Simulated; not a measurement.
System: GeSb$_{4}$Te$_{7}$.

The calculation's input:

```
crystal:
  lattice:
    - [4.2893002584, 0.0, 0.0]
    - [-2.1446501292, 3.7146429882, 0.0]
    - [0.0, 0.0, 24.63777845]
  atoms:
    - { symbol: Te, position: [0.0, 0.0, 0.28102171] }
    - { symbol: Te, position: [0.0, 0.0, 0.0] }
    - { symbol: Te, position: [0.3333333333, 0.6666666667, 0.5686057] }
    - { symbol: Te, position: [0.6666666667, 0.3333333333, 0.4313943] }
    - { symbol: Te, position: [0.0, 0.0, 0.71897829] }
    - { symbol: Te, position: [0.6666666667, 0.3333333333, 0.15026813] }
    - { symbol: Te, position: [0.3333333333, 0.6666666667, 0.84973187] }
    - { symbol: Sb, position: [0.6666666667, 0.3333333333, 0.6502485] }
    - { symbol: Sb, position: [0.3333333333, 0.6666666667, 0.08110138] }
    - { symbol: Sb, position: [0.3333333333, 0.6666666667, 0.3497515] }
    - { symbol: Sb, position: [0.6666666667, 0.3333333333, 0.91889862] }
    - { symbol: Ge, position: [0.0, 0.0, 0.5] }
hamiltonian:
  xc: r2scan
  pseudopotentials: { kind: paw }
kpoints:
  mp_grid: { grid: [7, 7, 2] }
  band_path:
    path:
      - [[0.0, 0.0, 0.0], [0.5, 0.0, 0.0], [0.3333333333, 0.3333333333, 0.0], [0.0, 0.0, 0.0], [0.0, 0.0, 0.5], [0.5, 0.0, 0.5], [0.3333333333, 0.3333333333, 0.5], [0.0, 0.0, 0.5]]
      - [[0.5, 0.0, 0.5], [0.5, 0.0, 0.0]]
      - [[0.3333333333, 0.3333333333, 0.0], [0.3333333333, 0.3333333333, 0.5]]
    npoints: 10
scf:
  occupations: { method: fermi_dirac, width: 0.05 }
  n_extra_bands: 30
output:
  forces: true
  stress: true
  eigenvalues: true
  fatbands: true
  write_density: true
  write_potential: true
  elf: true
  volumetric_format: npy
```

Command:

```sh
dft run input.yaml --threads 4 --pin off --max-ram 11264MiB --backend cpu --events-out ev --progress --plain --runs-dir out
```

Below, planes, directions and counts refer to the conventional cell (a = 4.29 Å, b = 4.29 Å, c = 24.64 Å, α = 90.00°, β = 90.00°, γ = 120.00°).

Space group P-3m1; a structure from a database of computed crystals, not necessarily the ambient phase.

The calculation used an electronic-structure code, Kohn-Sham DFT of a periodic cell, r2SCAN, built-in PAW.

### What will maps of the valence pseudo-density and electron localisation function show?

Ge–Te (3.00 Å): ρ is about 0.26 e/Å³ halfway; the ELF peaks at about 0.65 in the valence shell of Te, 1.3 Å from its nucleus, and is about 0.55 at the midpoint.
Sb–Te (3.00 Å): ρ at the midpoint is about 0.32 e/Å³; the ELF peaks at about 0.70 in the valence shell of Te, 1.3 Å from its nucleus, and is about 0.65 at the midpoint.
Sb–Te (3.18 Å): the density is about 0.23 e/Å³ at the midpoint; the ELF peaks at about 0.65 in the valence shell of Te, 1.3 Å from its nucleus, and is about 0.50 at the midpoint.

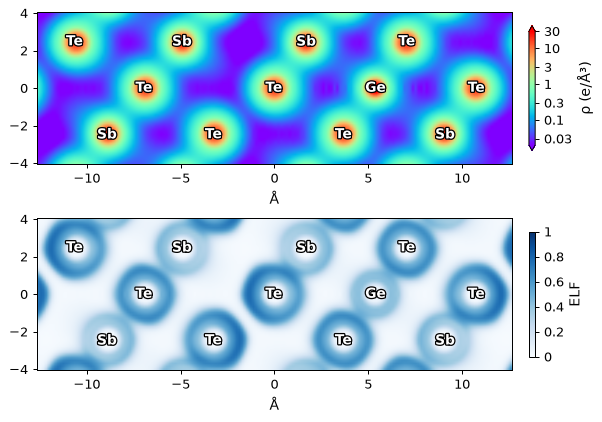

Computed valence pseudo-density and electron localisation function on the (110) plane of the conventional cell, in this order. 

The density is the valence pseudo-density of a PAW calculation; it isn't the true density close to the nuclei.

The r2SCAN band structure behind this (12 atoms in its input) took 3.3 min on 4 threads of Arm Neoverse V1, with a peak memory of 4 GiB. The host was shared with other jobs. The program was a development build.
